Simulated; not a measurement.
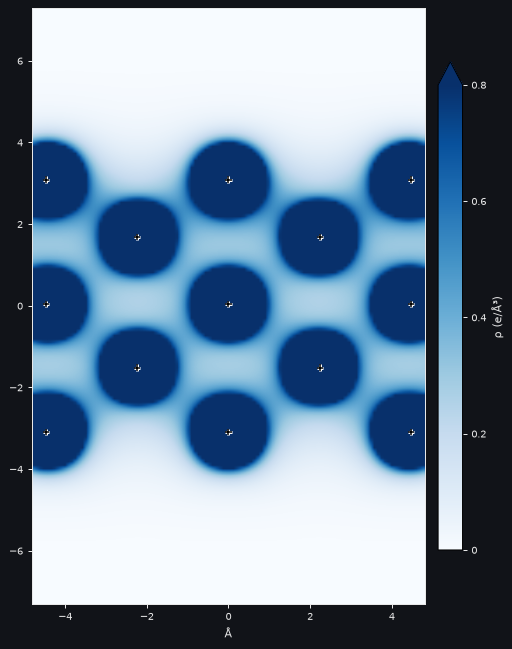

The valence pseudo-density on a plane through atoms (crosses mark nuclei in the plane).

These are results of DFT PBE+D3(BJ), scalar-relativistic, plane waves, PAW, not measurements.

Candidates:
A. W (slab), a = 6.32 Å, b = 6.32 Å, c = 22.32 Å, α = 90.00°, β = 90.00°, γ = 90.00°. Relaxed with some atoms or directions held in place (force components of up to 1.3 eV/Å remain).
B. InAs (slab), a = 8.64 Å, b = 8.64 Å, c = 20.41 Å, α = 90.00°, β = 90.00°, γ = 120.00°. 

Q: Which system is this?

A: Candidate A: W on the (110) plane of the calculation cell, a cut from vacuum to vacuum, which holds W. W–W (2.64 Å): the density is about 0.51 e/Å³ at the midpoint. W–W (2.74 Å): ρ is about 0.44 e/Å³ halfway.

Cost: of two timed runs behind this (PBE+D3(BJ) relaxation), the shorter needed 54 s of wall time and the longer 74 s, on 4 threads of AMD EPYC 7R13 (Zen 3) or Intel Xeon Platinum 8259CL (Skylake/Cascade Lake). Shared hosts; development build.
